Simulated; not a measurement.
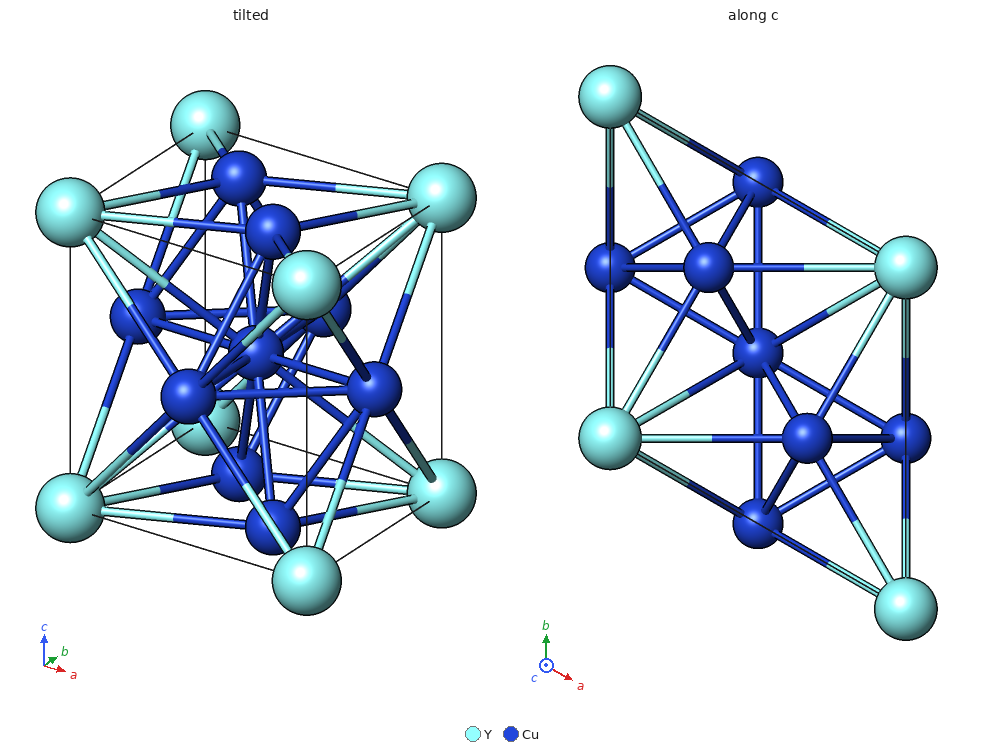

Ball-and-stick representation of a periodic structure, projected slightly off an axis and along the c axis. The parallelepiped is the conventional unit cell. Cell: a = 4.96 Å, b = 4.96 Å, c = 4.02 Å, α = 90.00°, β = 90.00°, γ = 120.00°.

Origin of the cell: a structure as deposited in the Crystallography Open Database. Earlier steps of the study, as a rule a relaxation of our own, may have changed the cell and positions, so they can lie some per cent off the listed ones. The program was used for an electronic-structure calculation on it.

State composition, symmetry and coordination.

Chemical formula YCu5. The structure has P6/mmm (No. 191) symmetry and a primitive hexagonal lattice. Prototype: CaCu₅ type. Content of the cell: 1 Y, 5 Cu (Z = 1). Each Y atom is coordinated by 18 Cu at about 2.9 to 3.2 Å. Not all metal-metal contacts are counted. The bonds build a three-dimensional framework.

Method used: DFT PBEsol, scalar-relativistic, plane waves, PAW. It ran with a plane-wave cutoff of 420 eV, k-points on a 12×12×10 grid, Gaussian smearing of 0.1 eV, no spin polarisation.

What is the band gap, if any?

A metal: bands cross the Fermi level.

Predict the Bader charges.

Y +1.63 e; Cu -0.37 to -0.30 e.

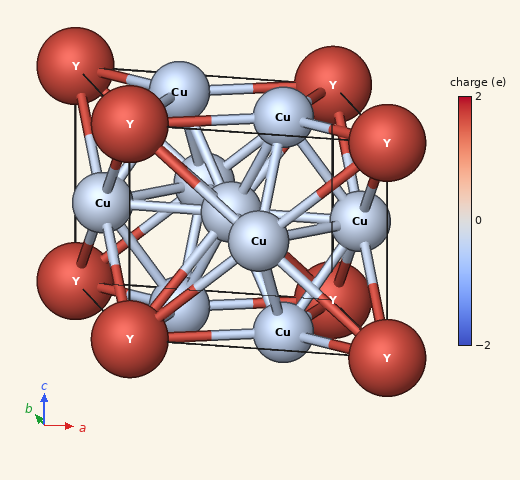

The atoms coloured by those charges. The run's cell of 6 atoms is drawn.

Do the forces and the stress vanish for this geometry?

Yes. All forces vanish to within 0.01 eV/Å. The pressure is 0.0 GPa, close to zero.

Timing: a run of the PBEsol single point behind this (6 atoms in its input) needed 3.5 min (wall time) on one thread of Intel Xeon Platinum 8259CL (Skylake/Cascade Lake), with a peak memory of 1.2 GiB. Command: `dft run input.yaml --threads 1 --pin off --max-ram 2560MiB --backend cpu --events-out ev --progress --plain --runs-dir out`. The host was shared, and the program was a development build.
